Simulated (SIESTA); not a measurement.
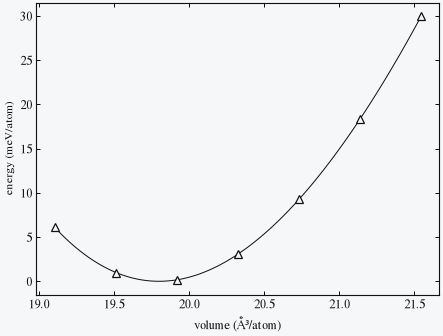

Figure. Energy against volume for Ag₂S, space group Fm-3m (No. 225).

A third-order Birch–Murnaghan fit gives V0 = 19.80 Å³/atom, B0 = 74.5 GPa and B′ = 5.3. The energy is 6.10 meV/atom at volume 19.11 Å³/atom and 29.95 meV/atom at 21.54 Å³/atom; the lowest computed point is at volume 19.92 Å³/atom (0.20 meV/atom).

Computed with SIESTA 5.4.2: DFT in numerical atomic orbitals with pseudopotentials, no spin polarisation; energies at scaled volumes of the given cell, shape and fractions fixed, counted from the fit's minimum, third-order Birch-Murnaghan fit. Level: BLYP with D3(BJ).

- k mesh: 7×7×7
- occupations: Fermi–Dirac
- smearing width: 0.05 eV
- potentials: PseudoDojo 0.4 standard, converted to PSML
- program settings: basis DZP, mesh cutoff 800 Ry

The given structure:
```yaml
crystal:
  lattice:
    - [0.00000, 3.12399, 3.12399]
    - [3.12399, 0.00000, 3.12399]
    - [3.12399, 3.12399, 0.00000]
  atoms:
    - { symbol: Ag, position: [0.25000, 0.25000, 0.25000] }
    - { symbol: Ag, position: [0.75000, 0.75000, 0.75000] }
    - { symbol: S, position: [0.00000, 0.00000, 0.00000] }
```

Caveats: short basis over semicore shells.

The BLYP+D3(BJ) equation of state behind this (3 atoms in its input) took 3.3 min on one thread of Arm Neoverse V2. The host was shared, so the time is rough.
